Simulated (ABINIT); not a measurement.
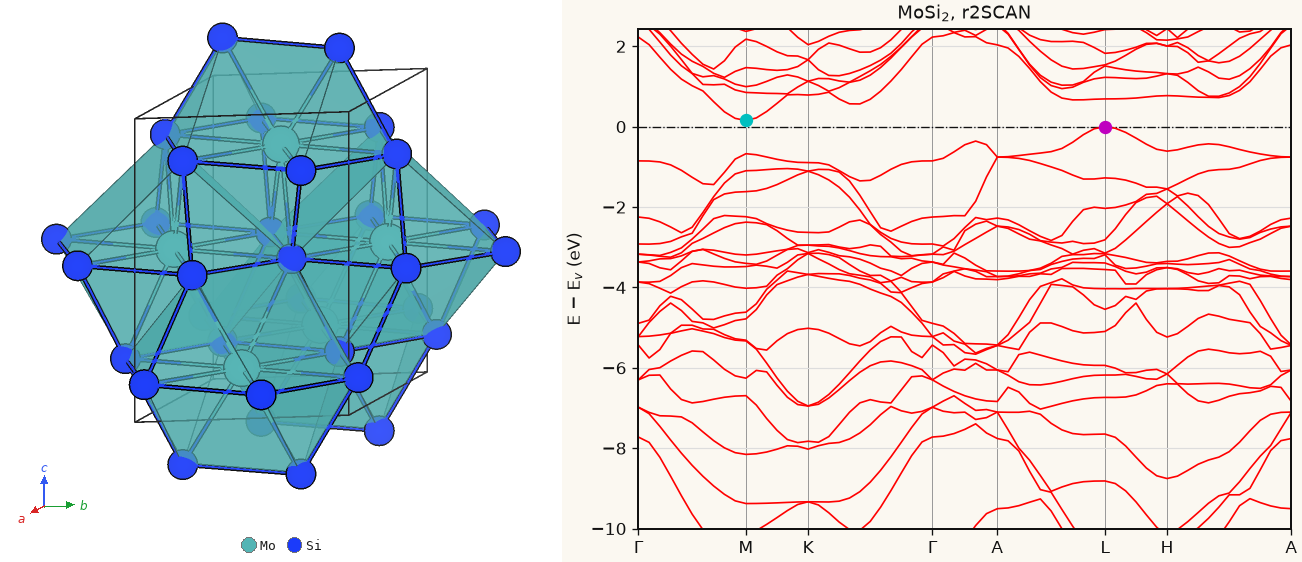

Band structure of MoSi2, space group P6_222, 9 atoms in the cell (a = 4.585 Å, c = 6.580 Å (hexagonal axes)), beside the structure. Level of theory: r2SCAN, JTH PAW PBE v2.0, no spin polarisation, no spin-orbit coupling, 6×6×3 k mesh, 490 eV cutoff; code ABINIT 10.8.3 (patched build). Energies are counted from the top of the valence band. The path runs straight from each named point to the next.

The bands leave a gap. The gap along this path is 0.15 eV and indirect, from the valence-band top at L to the conduction-band bottom at M; the smallest direct gap is 0.69 eV, at L. The top valence level at L is a single band, not degenerate (spin aside). The top valence band spans 1.4 eV and the lowest conduction band 2.2 eV. The direct gaps are 2.79 eV at A, 1.68 eV at K and 0.69 eV at L.

The PAW data sets were made with another functional. LDA, GGA and most meta-GGA functionals understate gaps. Most measured crystals of this composition in the Crystallography Open Database have another space group (No. 139).

Timing: the r2SCAN band structure behind this (9 atoms in its input) took 44 min of wall time on one thread of Intel Xeon 6975P-C (Granite Rapids). Command: `abinit run.abi > log 2>&1`. The host was shared with other jobs, which can slow a run.
